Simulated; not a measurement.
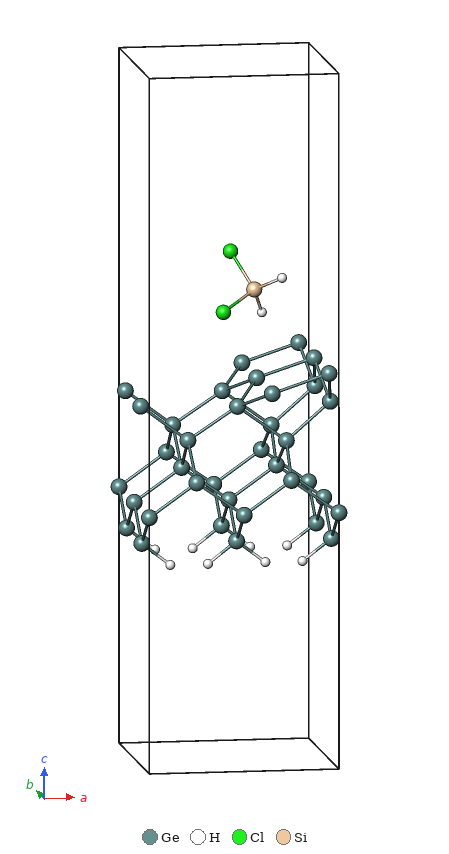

Crystal structure, ball-and-stick style, seen from the side at a slight tilt. The frame is the simulation cell; atoms at its boundary are shown with their periodic copies. Finite groups of bonded atoms are drawn whole.

SiGe$_{24}$H$_{10}$Cl$_{2}$, a = 8.06 Å, b = 8.06 Å, c = 29.59 Å, α = 90.00°, β = 90.00°, γ = 90.00°.

Setup: DFT PBE+D3(BJ), scalar-relativistic, plane waves, PAW; a kinetic-energy cutoff of 420 eV, a 3×3×1 k-point grid, Gaussian smearing of 0.1 eV, no spin polarisation.

Does it come out as a metal, or with a gap?

A semiconductor at this level, with a gap of 0.38 eV on the k-mesh (the true edges may lie between mesh points, so the gap can be somewhat smaller).

It goes back to a structure based on an entry of the Crystallography Open Database, from which, or from its relaxed cell, a slab was cut and an adsorbate added. The atoms were relaxed in a fixed cell with DFT PBE+D3(BJ), scalar-relativistic, plane waves, PAW, but for twelve held in place.

Run time: the PBE+D3(BJ) relaxation behind this (37 atoms in its input) took 26 min (wall time) on 8 threads of Arm Neoverse V2, with a peak memory of 8.1 GiB. The host was shared, so the time is rough. The program was a development build.
